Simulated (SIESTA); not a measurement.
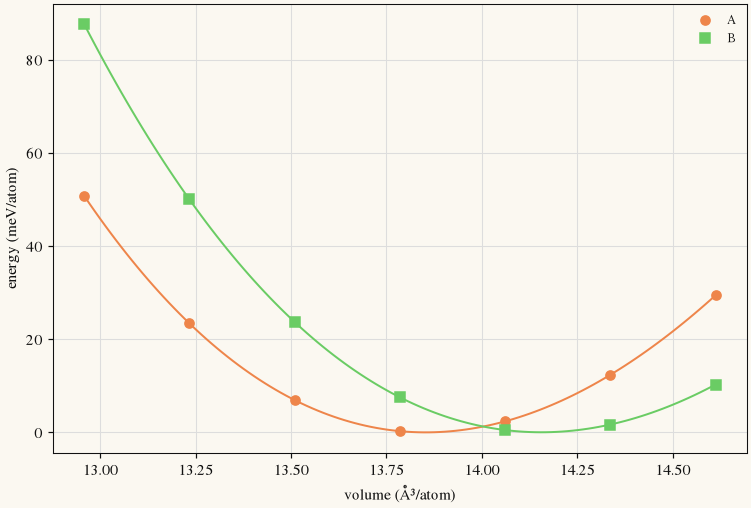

The figure compares two calculations of the energy against volume, each curve from its own zero. The first is for WO₃, space group Pm-3m (No. 221).

The cell holds 4 atoms.

How it was computed, with SIESTA 5.4.2: DFT in numerical atomic orbitals with pseudopotentials, no spin polarisation; energies at scaled volumes of the given cell, shape and fractions fixed, counted from the fit's minimum, third-order Birch-Murnaghan fit. Level: LDA.

k mesh 7×7×7; occupations Fermi–Dirac; smearing width 0.05 eV; potentials PseudoDojo 0.4 standard, converted to PSML, two zetas on semicore shells; program settings basis DZP, mesh cutoff 800 Ry.

In the second, the level changes from LDA to PBEsol.

Which of A and B is the second calculation, and what did the change do?

Answer. B. The equilibrium volume rises from 13.85 to 14.16 Å³/atom (+2.2 %) and the bulk modulus falls from 249 to 236 GPa (−5.2 %).

For both, limits of the calculation: mulliken charges of long orbitals; short basis over semicore shells.

V0 and the bulk modulus come from third-order Birch–Murnaghan fits.

Run times: 16 timed runs behind this (inputs of 4 atoms) took 34 s to 5 min of wall time each (median 41 s), on one thread of Arm Neoverse V2 or Intel Xeon 6975P-C (Granite Rapids). For example: LDA single point (7 runs), 34 to 42 s each; PBEsol equation of state, 5 min. Each time covers all that its run computed. The hosts were shared with other jobs.
